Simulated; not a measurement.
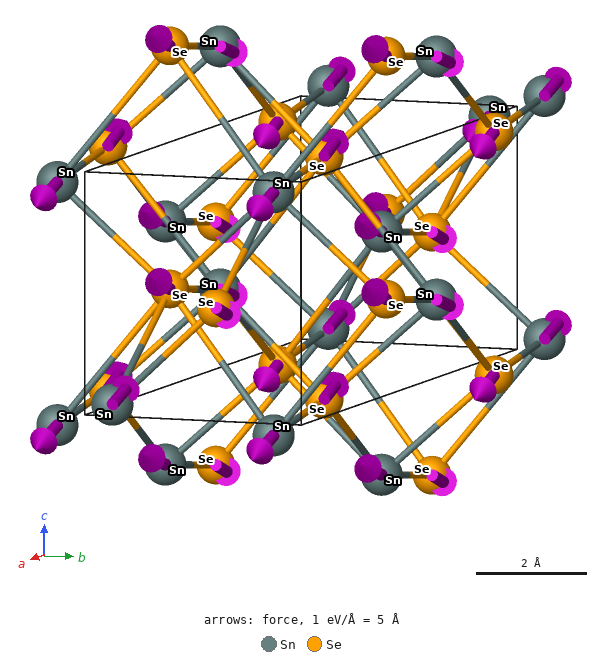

Starting geometry of crystalline SnSe (set up in Pnma) with the computed forces as purple arrows. Style: ball-and-stick. Shown: the cell of the calculation, slightly off an axis.

The run lets cell and atoms move.

Level of theory: Kohn-Sham DFT of a periodic cell, PBEsol with D3(BJ), built-in PAW.

Input
```yaml
crystal:
  lattice:
    - [11.42, 0.0, 0.0]
    - [0.0, 4.19, 0.0]
    - [0.0, 0.0, 4.46]
  atoms:
    - { symbol: Sn, position: [0.877, 0.75, 0.909] }
    - { symbol: Sn, position: [0.623, 0.25, 0.409] }
    - { symbol: Sn, position: [0.377, 0.75, 0.591] }
    - { symbol: Sn, position: [0.123, 0.25, 0.091] }
    - { symbol: Se, position: [0.643, 0.75, 0.984] }
    - { symbol: Se, position: [0.857, 0.25, 0.484] }
    - { symbol: Se, position: [0.143, 0.75, 0.516] }
    - { symbol: Se, position: [0.357, 0.25, 0.016] }
hamiltonian:
  xc: pbesol
  pseudopotentials: { kind: paw }
  dispersion: d3bj
kpoints:
  mp_grid: { grid: [3, 6, 6] }
scf:
  occupations: { method: fermi_dirac, width: 0.05 }
output:
  forces: true
  stress: true
relax:
  f_tol: 0.01
  max_steps: 40
  cell: { stress_tol: 0.05 }
```

Run as
```bash
dft run input.yaml --threads 2 --pin off --max-ram 5120MiB --backend cpu --events-out ev --progress --plain --runs-dir out
```

Is this structure relaxed? If not, where do the atoms go?

Answer. It isn't relaxed: the largest force vector, on Sn atoms, is 0.24 eV/Å. The final displacements follow the starting forces only in part (cosine between the two patterns 0.46). The largest moves relative to the cell, 0.10 Å, are those of Sn atoms. By element the largest moves are Sn 0.10 Å, Se 0.03 Å. The drawn cell changes as follows: a 11.420 → 11.230 Å (−1.7 %), b 4.190 → 4.110 Å (−1.9 %), c 4.460 → 4.243 Å (−4.9 %); the volume changes by −8.2 %. Some distances before and after: Se–Sn 3.319 → 3.138 Å, Se–Sn 3.507 → 3.370 Å, Se–Sn 2.693 → 2.732 Å, Se–Sn 2.834 → 2.803 Å. Bond angles that change, for instance: Se–Sn–Se 90.2° → 87.8°. The space group stays Pnma (No. 62). Over 5 accepted moves (7 points after the start) the energy falls by 27.5 meV per atom. Largest force component: 0.23 eV/Å at the start, 0.007 eV/Å at the end. Pressure: −2.61 GPa at the start and 0.01 GPa at the end. The line search rejected the trial step at point 3 of the run, counted from 0. The SCF was repeated once at an unchanged geometry on a basis and grid sized afresh for the cell, which shifted the energy by 0.4 meV per atom at most. The run took 2.1 min on 2 threads of Arm Neoverse V1, with other jobs on the host, peak memory 0.73 GiB.
